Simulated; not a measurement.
Start from this file.

```
Hf C
1.0
     3.48831    0.00000    0.00000
    -1.74416    3.02097    0.00000
     0.00000    0.00000    5.11692
Hf C
2 2
Cartesian
  1.7442 1.0070 3.8377
  0.0000 2.0140 1.2792
  0.0000 0.0000 0.0000
  0.0000 0.0000 2.5585
```

Question: Describe what this structure looks like.

Answer: Its composition is HfC. It belongs to space group P6_3/mmc (No. 194) and has a primitive hexagonal lattice. Among the common structure types it is anti-NiAs type. In the cell are 2 Hf, 2 C, which makes 2 formula units. The polyhedra are HfC6 trigonal prisms; they share corners and edges. Each Hf atom is coordinated by six C in a distorted trigonal prismatic arrangement at 2.39 Å. Each C atom is coordinated by six Hf in an octahedral arrangement at 2.39 Å. Some metal-metal contacts may not be counted. The bonds build a three-dimensional framework.

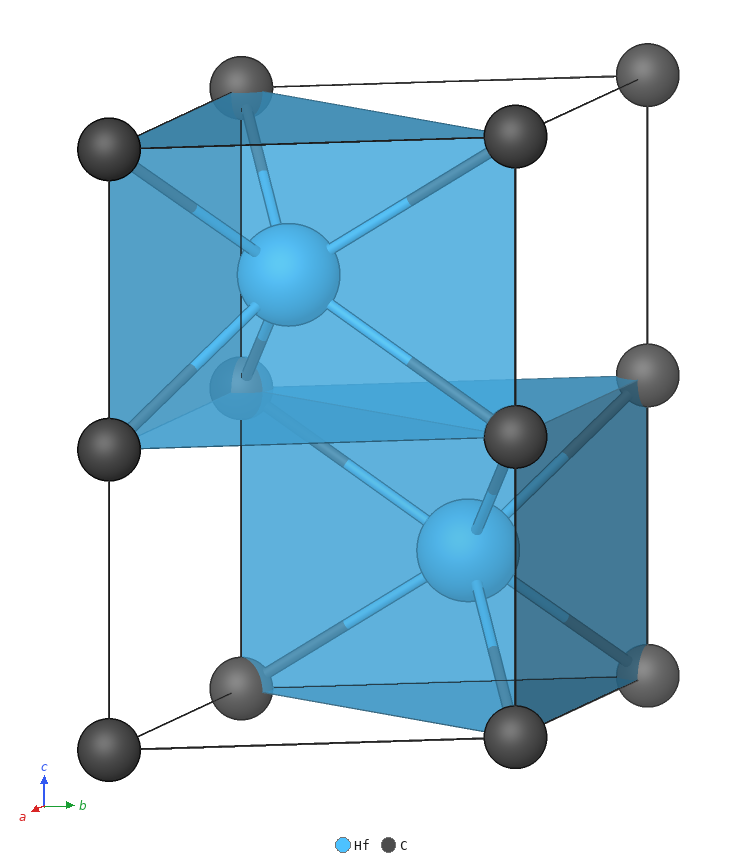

A polyhedral rendering, viewed slightly off an axis. Atoms at the boundary of the conventional unit cell (the box) are drawn once for each face, edge or corner they touch.

The cell started as a structure listed in the Materials Project. The cell was then strained or its atoms displaced on purpose. A calculation with the program used it as input.

At this level of theory the cell isn't at rest (stretched, at -21 GPa), so its distances can differ from those at equilibrium, the more so the softer the solid.

Timing: the PBEsol single point behind this (4 atoms in its input) took 33 s on one thread (processor not recorded). Launch command: `dft run input.yaml --threads 1 --pin off --max-ram 1331MiB --backend cpu --events-out ev --progress --plain --runs-dir out`. The program was a development build.
